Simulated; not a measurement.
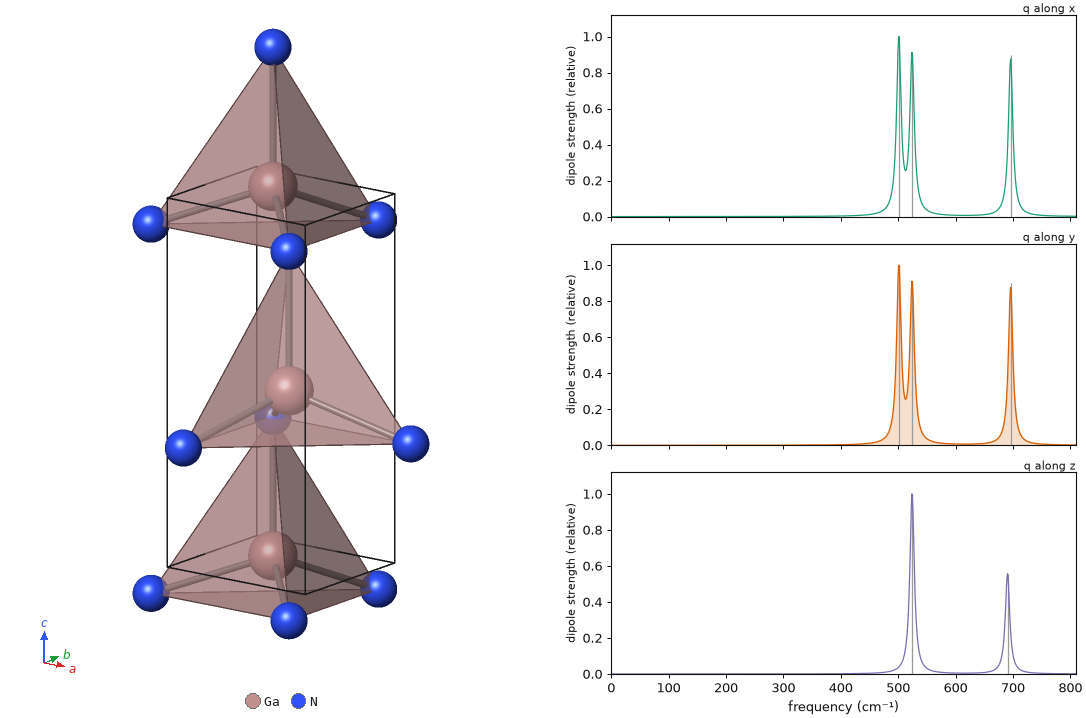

**Figure.** Polar optical modes, transverse and longitudinal, for each direction of approach to the zone centre for GaN, space group P6_3mc (No. 186). Lines are broadened by Lorentzians of 9.3 cm⁻¹ full width; each panel is scaled to its strongest line. The conventional cell is drawn beside the plot.

Along x the polar lines lie at 501.1, 524.2, 695.9 cm⁻¹; along y the polar lines lie at 501.1, 524.2, 695.9 cm⁻¹; along z the polar lines lie at 524.2, 690.5 cm⁻¹ (lines above 2 % of the strongest).

Calculation: optical phonons of an insulator on the approach to the zone centre along x, y and z with the field of polar modes, imaginary frequencies are negative; plane waves with PAW datasets. Level: PBE, no spin polarisation.

- wave cutoff: 420 eV
- k mesh: 12×12×6
- occupations: fixed
- pressure: 0 GPa

The given structure:
```cif
data_structure
_symmetry_space_group_name_H-M 'P 1'
_symmetry_Int_Tables_number 1
_cell_length_a 3.2184
_cell_length_b 3.2184
_cell_length_c 5.2432
_cell_angle_alpha 90.000
_cell_angle_beta 90.000
_cell_angle_gamma 120.000
_cell_volume 47.03
loop_
_atom_site_label
_atom_site_type_symbol
_atom_site_fract_x
_atom_site_fract_y
_atom_site_fract_z
_atom_site_occupancy
Ga1 Ga 0.33333 0.66667 0.99914 1
Ga2 Ga 0.66667 0.33333 0.49914 1
N1 N 0.33333 0.66667 0.37586 1
N2 N 0.66667 0.33333 0.87586 1
```

Caveats: response not fully shown to be converged on the k mesh.

The PBE phonon run behind this needed 7.8 min (wall time) on one thread of Arm Neoverse V1, with a peak memory of 1.4 GiB. Launch command: `dft run input.yaml --threads 1 --pin off --max-ram 3072MiB --backend cpu --events-out ev --progress --plain --runs-dir out`. The host was shared, so the time is rough. The program was a development build.
